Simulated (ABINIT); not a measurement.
## Run report: CrTe₂, optical-spectrum calculation (part 1 of 2)

The run: optical-spectrum calculation of CrTe₂ (P-3m1, 3 atoms in the cell). Method and program: Kohn-Sham DFT of a periodic cell, PBEsol, PseudoDojo NC SR PBEsol v0.4.1 standard, spin-polarised (ABINIT 10.8.3).

The structure derives from a Materials Project entry.

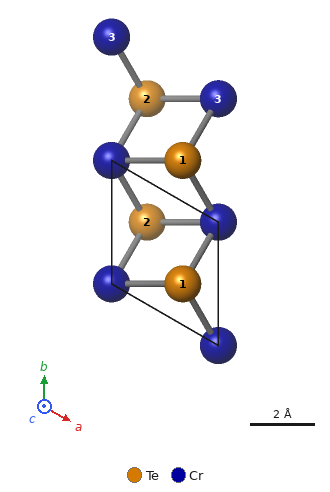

*The input geometry (ball-and-stick view of the cell of the calculation, repeated 1 × 2 × 1, along the c axis; atoms are numbered from 1 in the order of the input). An atom can appear more than once, as a periodic image.*

Near neighbours in the periodic cell (some may lie outside the picture): Te has 3 Cr at 2.71 Å; Cr has 6 Te at 2.71 Å.

### Results in brief

```json
{"quantity": "outcome", "value": "converged"}
{"quantity": "space group (tolerance 0.01 Å)", "value": "P-3m1 (164)"}
{"quantity": "electrons treated", "value": "46"}
{"quantity": "free energy", "value": "−8116.5607 eV"}
{"quantity": "Fermi energy", "value": "5.250 eV"}
{"quantity": "net moment of the cell", "value": "2.51 μB"}
{"quantity": "pressure", "value": "−3.48 GPa"}
{"quantity": "largest force (length of the vector)", "value": "0.163 eV/Å"}
{"quantity": "hardware", "value": "4 threads of Intel Xeon (Granite Rapids), 32 GiB of memory available, shared host"}
```

### Notes

Further notes kept with the run: Slow version without MPI-IO support. Processors send data to master. Points of doubt noted for this run: no intraband term.

### Input file
```
# Datasets
ndtset 3

# Pseudopotentials
pp_dirpath "./"
pseudos "Te.upf, Cr.upf"

# Structure
acell 3.8632595901 3.8632595902 6.1995532122 Angstrom
rprim
     1.0000000000     0.0000000000     0.0000000000
    -0.5000000000     0.8660254038     0.0000000000
     0.0000000000     0.0000000000     1.0000000000
ntypat 2
znucl 52 24
natom 3
typat 1 1 2
xred
            2/3            1/3   0.7478754700
            1/3            2/3   0.2521245300
            0.0            0.0            1/2

# Plane-wave basis
ecut 1170.089609 eV

# k points
ngkpt 8 8 6
nshiftk 1
shiftk 0.0 0.0 0.5
istwfk *1

# Exchange and correlation
ixc -116133

# Bands and occupations
occopt 3
tsmear 0.05 eV

# Spin
nsppol 2
spinat
     0.0000000000     0.0000000000     0.0000000000
     0.0000000000     0.0000000000     0.0000000000
     0.0000000000     0.0000000000     3.0000000000

# SCF cycle
nstep 80

# Output
iomode 3
prteig 0
prtebands 0

# Dataset 1: ground state
nband1 29
tolvrs1 1.0e-12
prtden1 1
prtwf1 0
kptopt1 1

# Dataset 2: empty bands at fixed density
iscf2 -3
getden2 1
nband2 39
nbdbuf2 4
tolwfr2 1.0e-12
nstep2 120
prtden2 0
kptopt2 1

# Dataset 3: wave functions and velocity matrix elements in the full zone
optdriver3 8
wfk_task3 "wfk_optics_fullbz"
getwfk3 2
nband3 35
kptopt3 1
prtevk3 1
inclvkb3 2
```

### File optic.abi
```
&FILES
 ddkfile_1 = 'runo_DS3_1_EVK.nc',
 ddkfile_2 = 'runo_DS3_2_EVK.nc',
 ddkfile_3 = 'runo_DS3_3_EVK.nc',
 wfkfile = 'runo_DS3_WFK.nc'
/
&PARAMETERS
 broadening = 0.001837,
 domega = 0.002,
 maxomega = 0.8,
 scissor = 0.000000,
 tolerance = 0.002
/
&COMPUTATIONS
 num_lin_comp = 2,
 lin_comp = 11,33,
 num_nonlin_comp = 0
/
```

Launch command:
```bash
mpirun --bind-to none -np 4 abinit run.abi > log 2>&1
optic optic.abi > optic.log 2>&1
```

### Log
```
.Version 10.8.3 of ABINIT
 DATASET    1 : space group P-3 m 1 (#164); Bravais hP (primitive hexag.)
================================================================================
 Values of the parameters that define the memory need for DATASET  1.
     intxc =       0    ionmov =       0      iscf =       7    lmnmax =       6
     lnmax =       6     mgfft =      72  mpssoang =       3    mqgrid =    3459
     natom =       3  nloc_mem =       1    nspden =       2   nspinor =       1
    nsppol =       2      nsym =      12    n1xccc =    2501    ntypat =       2
    occopt =       3   xclevel =       2
       mpw =        7343          nfft =      145800          nkpt =          45
================================================================================
================================================================================

 DATASET    2 : space group P-3 m 1 (#164); Bravais hP (primitive hexag.)
================================================================================
 Values of the parameters that define the memory need for DATASET  2.
     intxc =       0    ionmov =       0      iscf =      -3    lmnmax =       6
     lnmax =       6     mgfft =      72  mpssoang =       3    mqgrid =    3459
     natom =       3  nloc_mem =       1    nspden =       2   nspinor =       1
    nsppol =       2      nsym =      12    n1xccc =    2501    ntypat =       2
    occopt =       3   xclevel =       2
       mpw =        7343          nfft =      145800          nkpt =          45
================================================================================
================================================================================

 DATASET    3 : space group P-3 m 1 (#164); Bravais hP (primitive hexag.)
================================================================================
 Values of the parameters that define the memory need for DATASET  3.
     intxc =       0    ionmov =       0      iscf =       7    lmnmax =       6
     lnmax =       6     mgfft =      72  mpssoang =       3    mqgrid =    3459
     natom =       3  nloc_mem =       1    nspden =       2   nspinor =       1
    nsppol =       2      nsym =      12    n1xccc =    2501    ntypat =       2
    occopt =       3   xclevel =       2
       mpw =        7343          nfft =      145800          nkpt =          45
================================================================================
================================================================================

--------------------------------------------------------------------------------
------------- Echo of variables that govern the present computation ------------
--------------------------------------------------------------------------------
 -outvars: echo values of preprocessed input variables --------
            acell      7.3005025786E+00  7.3005025788E+00  1.1715457674E+01 Bohr
              amu      1.27600000E+02  5.19961000E+01
             ecut      4.30000000E+01 Hartree
           getden1          0
           getden2          1
           getden3          0
           getwfk1          0
           getwfk2          0
           getwfk3          2
             iscf1          7
             iscf2         -3
             iscf3          7
              ixc     -116133
           jdtset        1    2    3
         kptrlatt        8    0    0      0    8    0      0    0    6
          kptrlen      5.84040206E+01
            natom           3
            nband1         29
            nband2         39
            nband3         35
           nbdbuf1          0
           nbdbuf2          4
           nbdbuf3          0
           ndtset           3
            ngfft          45      45      72
             nkpt          45
           nspden           2
           nsppol           2
            nstep1         80
            nstep2        120
            nstep3         80
             nsym          12
           ntypat           2
           occopt           3
        optdriver1          0
        optdriver2          0
        optdriver3          8
           prtden1          1
           prtden2          0
           prtden3          1
        prtebands           0
           prteig           0
           prtevk1          0
           prtevk2          0
           prtevk3          1
            prtwf1          0
            prtwf2          1
            prtwf3          1
            rprim      1.0000000000E+00  0.0000000000E+00  0.0000000000E+00
                      -5.0000000000E-01  8.6602540380E-01  0.0000000000E+00
                       0.0000000000E+00  0.0000000000E+00  1.0000000000E+00
           shiftk      0.00000000E+00  0.00000000E+00  5.00000000E-01
          spgroup         164
           spinat      0.0000000000E+00  0.0000000000E+00  0.0000000000E+00
                       0.0000000000E+00  0.0000000000E+00  0.0000000000E+00
                       0.0000000000E+00  0.0000000000E+00  3.0000000000E+00
           tolvrs1     1.00000000E-12
           tolvrs2     0.00000000E+00
           tolvrs3     0.00000000E+00
           tolwfr1     0.00000000E+00
           tolwfr2     1.00000000E-12
           tolwfr3     0.00000000E+00
           tsmear      1.83746611E-03 Hartree
            typat      1  1  2
         wfk_task1          0
         wfk_task2          0
         wfk_task3          7
           xangst      1.9316297950E+00  1.1152269822E+00  4.6364937724E+00
                      -3.3333287801E-11  2.2304539644E+00  1.5630594398E+00
                       0.0000000000E+00  0.0000000000E+00  3.0997766061E+00
            xcart      3.6502512893E+00  2.1074735646E+00  8.7617034142E+00
                      -6.2990784820E-11  4.2149471291E+00  2.9537542598E+00
                       0.0000000000E+00  0.0000000000E+00  5.8577288370E+00
             xred      6.6666666667E-01  3.3333333333E-01  7.4787547000E-01
                       3.3333333333E-01  6.6666666667E-01  2.5212453000E-01
                       0.0000000000E+00  0.0000000000E+00  5.0000000000E-01
            znucl       52.00000   24.00000

================================================================================

 chkinp: Checking input parameters for consistency, jdtset=   1.

 chkinp: Checking input parameters for consistency, jdtset=   2.

 chkinp: Checking input parameters for consistency, jdtset=   3.

================================================================================
== DATASET  1 ==================================================================

--- !DatasetInfo
iteration_state: {dtset: 1, }
dimensions: {natom: 3, nkpt: 45, mband: 29, nsppol: 2, nspinor: 1, nspden: 2, mpw: 7343, }
cutoff_energies: {ecut:  43.0, pawecutdg:  -1.0, }
electrons: {nelect:   4.60000000E+01, charge:   0.00000000E+00, occopt:   3.00000000E+00, tsmear:   1.83746611E-03, }
meta: {optdriver: 0, ionmov: 0, optcell: 0, iscf: 7, paral_kgb: 0, }
...

 Real(R)+Recip(G) space primitive vectors, cartesian coordinates (Bohr,Bohr^-1):
 R(1)=  7.3005026  0.0000000  0.0000000  G(1)=  0.1369769  0.0790836  0.0000000
 R(2)= -3.6502513  6.3224207  0.0000000  G(2)=  0.0000000  0.1581673  0.0000000
 R(3)=  0.0000000  0.0000000 11.7154577  G(3)=  0.0000000  0.0000000  0.0853573
 Unit cell volume ucvol=  5.4074861E+02 bohr^3
 Angles (23,13,12)=  9.00000000E+01  9.00000000E+01  1.20000000E+02 degrees

 getcut: wavevector=  0.0000  0.0000  0.0000  ngfft=  45  45  72
         ecut(hartree)=     43.000   => boxcut(ratio)=   2.04174

--- Pseudopotential description ------------------------------------------------
- pspini: atom type   1  psp file is ./Te.upf
  52.00000  16.00000  180301                  znucl, zion, pspdat
12 -116133 2 -1 1294                          pspcod,pspxc,lmax,lloc,mmax
     nproj     2     2     2

- pspini: atom type   2  psp file is ./Cr.upf
  24.00000  14.00000  180301                  znucl, zion, pspdat
12 -116133 2 -1 1638                          pspcod,pspxc,lmax,lloc,mmax
     nproj     2     2     2

   4.18169861E+03                                ecore*ucvol(ha*bohr**3)
--------------------------------------------------------------------------------

================================================================================

--- !BeginCycle
iteration_state: {dtset: 1, }
solver: {iscf: 7, nstep: 80, nline: 4, wfoptalg: 0, }
tolerances: {tolvrs: 1.00E-12, }
...

     iter   Etot(hartree)      deltaE(h)  residm     vres2   difmagsph maxmagsph
 ETOT  1  -296.43008694670    -2.964E+02 2.216E-01 2.510E+04 1.066E+00 1.066E+00
 ETOT  2  -283.46175381027     1.297E+01 1.791E-01 2.777E+05 1.006E+00 6.038E-02
 ETOT  3  -297.40259638685    -1.394E+01 3.785E-02 1.918E+04 1.803E+00 1.864E+00
 ETOT  4  -297.96118687900    -5.586E-01 4.271E-02 7.169E+03 3.137E-01 2.178E+00
 ETOT  5  -298.20228829926    -2.411E-01 1.106E-02 1.583E+03 2.692E-01 2.447E+00
 ETOT  6  -298.26021508730    -5.793E-02 3.920E-03 4.178E+02 5.195E-02 2.499E+00
 ETOT  7  -298.27614815162    -1.593E-02 1.824E-03 4.455E+01 4.943E-02 2.548E+00
 ETOT  8  -298.27786810855    -1.720E-03 1.430E-03 4.587E+00 1.150E-02 2.560E+00
 ETOT  9  -298.27807456385    -2.065E-04 4.400E-04 4.633E-01 4.711E-03 2.564E+00
 ETOT 10  -298.27809436593    -1.980E-05 6.296E-04 5.625E-02 6.429E-03 2.571E+00
 ETOT 11  -298.27810005310    -5.687E-06 1.288E-04 3.290E-02 7.099E-03 2.578E+00
 ETOT 12  -298.27810250384    -2.451E-06 6.671E-04 2.817E-02 7.750E-03 2.586E+00
 ETOT 13  -298.27810390290    -1.399E-06 1.126E-04 3.920E-04 1.068E-03 2.587E+00
 ETOT 14  -298.27810392564    -2.275E-08 5.437E-04 8.208E-05 1.402E-04 2.587E+00
 ETOT 15  -298.27810393114    -5.498E-09 1.323E-04 1.921E-06 1.476E-04 2.586E+00
 ETOT 16  -298.27810393128    -1.414E-10 3.573E-04 9.119E-08 4.298E-05 2.586E+00
 ETOT 17  -298.27810393128     7.390E-13 1.291E-04 8.329E-08 9.596E-06 2.586E+00
 ETOT 18  -298.27810393128     5.741E-12 2.209E-04 3.383E-09 2.138E-06 2.586E+00
 ETOT 19  -298.27810393129    -1.046E-11 1.034E-04 8.365E-10 1.259E-06 2.586E+00
 ETOT 20  -298.27810393129    -4.775E-12 1.613E-04 8.347E-12 2.130E-07 2.586E+00
 ETOT 21  -298.27810393129     2.899E-12 6.953E-05 3.434E-12 1.760E-08 2.586E+00
 ETOT 22  -298.27810393128     4.036E-12 1.008E-04 1.151E-12 4.743E-08 2.586E+00
 ETOT 23  -298.27810393128     7.901E-12 4.115E-05 3.539E-13 3.215E-08 2.586E+00

 At SCF step   23       vres2   =  3.54E-13 < tolvrs=  1.00E-12 =>converged.

 Cartesian components of stress tensor (hartree/bohr^3)
  sigma(1 1)=  1.24467930E-04  sigma(3 2)=  0.00000000E+00
  sigma(2 2)=  1.24467929E-04  sigma(3 1)=  0.00000000E+00
  sigma(3 3)=  1.05729955E-04  sigma(2 1)=  2.15576637E-13

--- !ResultsGS
iteration_state: {dtset: 1, }
comment   : Summary of ground state results
lattice_vectors:
- [  7.3005026,   0.0000000,   0.0000000, ]
- [ -3.6502513,   6.3224207,   0.0000000, ]
- [  0.0000000,   0.0000000,  11.7154577, ]
lattice_lengths: [   7.30050,    7.30050,   11.71546, ]
lattice_angles: [ 90.000,  90.000, 120.000, ] # degrees, (23, 13, 12)
lattice_volume:   5.4074861E+02
convergence: {deltae:  7.901E-12, res2:  3.539E-13, residm:  4.115E-05, diffor: null, }
etotal    :  -2.98278104E+02
entropy   :   0.00000000E+00
fermie    :   1.92951480E-01
cartesian_stress_tensor: # hartree/bohr^3
- [  1.24467930E-04,   2.15576637E-13,   0.00000000E+00, ]
- [  2.15576637E-13,   1.24467929E-04,   0.00000000E+00, ]
- [  0.00000000E+00,   0.00000000E+00,   1.05729955E-04, ]
pressure_GPa:  -3.4782E+00
xred      :
- [  6.6667E-01,   3.3333E-01,   7.4788E-01, Te]
- [  3.3333E-01,   6.6667E-01,   2.5212E-01, Te]
- [  0.0000E+00,   0.0000E+00,   5.0000E-01, Cr]
cartesian_forces: # hartree/bohr
- [  5.90128188E-28,   3.40710668E-28,  -3.17784773E-03, ]
- [  5.90128188E-28,   3.40710668E-28,   3.17784773E-03, ]
- [ -1.18025638E-27,  -6.81421336E-28,  -0.00000000E+00, ]
force_length_stats: {min:   1.36284267E-27, max:   3.17784773E-03, mean:   2.11856515E-03, }
...

 Integrated electronic and magnetization densities in atomic spheres:
 ------------------------------------------------------------------------------------------------------------
 Radius=ratsph(iatom), smearing ratsm=  0.0000. Diff(up-dn)=approximate z local magnetic moment.
    Atom    Radius    up_density   dn_density  Total(up+dn)  Diff(up-dn)
    1 Te   2.00000     5.918538     6.022631     11.941169    -0.104092
    2 Te   2.00000     5.918538     6.022631     11.941169    -0.104092
    3 Cr   2.00000     7.171699     4.585333     11.757031     2.586366
```
